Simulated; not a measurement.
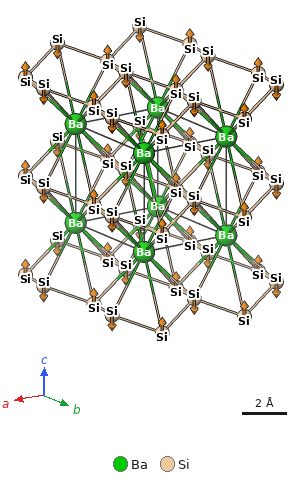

This is a relaxation of a crystal of BaSi2 (set up in P-3m1) (coarse preliminary run). The starting structure is drawn; orange arrows show the displacements, magnified 5 times.

The picture is a ball-and-stick view of the cell of the calculation, seen from a free direction.

Case: input drawn at random.

Method: DFT LDA, scalar-relativistic, plane waves, PAW. Settings: plane-wave cutoff 408.2 eV; k-point mesh 3 × 3 × 2; occupations gaussian; smearing width 0.1 eV; no spin polarisation; atoms relaxed in a fixed cell; force threshold 0.008 eV/Å; at most 30 steps.

Atoms of which element are displaced furthest, and by how much?

Answer. Silicon: up to 0.18 Å, against 0.00 Å for barium.

What did the optimiser do to the structure, and how much energy did it gain?

Answer. Over 4 geometry steps the energy falls by 0.116 eV per cell of the calculation. Largest force component: 0.66 eV/Å at the start, 0.00034 eV/Å at the end. The largest moves, 0.18 Å, are those of Si atoms. Ba stays in place. The cell doesn't change. Near-neighbour distances that change, for instance: Ba–Si 3.788 → 3.651 Å, Ba–Si 3.250 → 3.375 Å, Si–Si 2.423 → 2.344 Å. The space group stays P-3m1 (No. 164).

Limits of the set-up: the k-point mesh is coarse for a cell with partly filled bands; the cutoff lies below the recommended one.

Time and hardware: the LDA relaxation behind this (3 atoms in its input) took 6.4 s on one thread (processor not recorded). Launch command: `dft run input.yaml --threads 1 --pin off --max-ram 1331MiB --backend cpu --events-out ev --progress --plain --runs-dir out`. The program was a development build.
